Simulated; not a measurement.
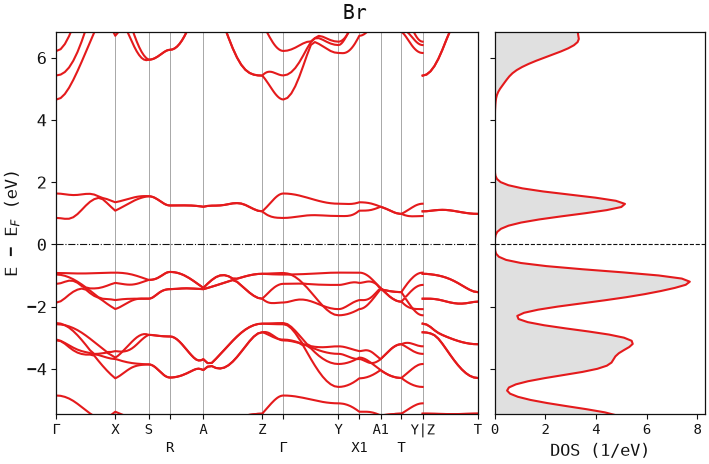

Band structure and density of states. Energies are counted from the Fermi level. The DOS curve is built from the levels of the k mesh with Gaussians 0.55 eV wide, which also blur the band edges; ripples of that width can come from the mesh.

Structure: Br, space group Cmce, 4 atoms in the primitive cell; a = 4.09 Å, b = 4.09 Å, c = 8.70 Å, α = 90.00°, β = 90.00°, γ = 69.26°.

Method: LDA, built-in PAW, no spin polarisation, no spin-orbit coupling, 7×7×3 k mesh, 420 eV cutoff.

> What does the band structure say about the gap?

The material is gapped. The gap along this path is 1.71 eV, from the valence-band top at R to the conduction-band bottom between Γ and X; the smallest direct gap, between Γ and X, is only slightly larger at 1.75 eV. At Γ the lowest conduction band lies only 0.03 eV higher. At X the top valence band lies only 0.02 eV lower.

> How many bands meet at the valence-band top?

Two bands meet at the valence-band top at R: it is doubly degenerate (spin aside).

> How much do the top valence band and the lowest conduction band disperse along the path?

The top valence band spans 0.6 eV and the lowest conduction band 0.7 eV.

> Where is the tallest peak of the filled states in the window?

Within the window shown, the tallest peak of the filled states lies 0.3 eV under the valence-band top, at about 7.7 states per eV and cell.

Spin-orbit coupling is left out, which matters for Br. The PAW data sets were made with another functional. LDA, GGA and most meta-GGA functionals understate gaps. In reduced coordinates of the cell that was run, X is (0.369, −0.369, 0), S is (0, −0.5, 0), R is (0, −0.5, −0.5), A is (0.369, −0.369, −0.5), Z is (0, 0, −0.5), Y is (−0.5, −0.5, 0), X1 is (−0.369, −0.631, 0), A1 is (−0.369, −0.631, −0.5) and T is (−0.5, −0.5, −0.5).

A run of the LDA band structure behind this (4 atoms in its input) took 26 s of wall time on one thread of Intel Xeon at 2.3 GHz. Launch command: `dft run input.yaml --threads 1 --pin off --max-ram 3584MiB --backend cpu --events-out ev --progress --plain --runs-dir out`. The host was shared, so the time is rough. The program was a development build.
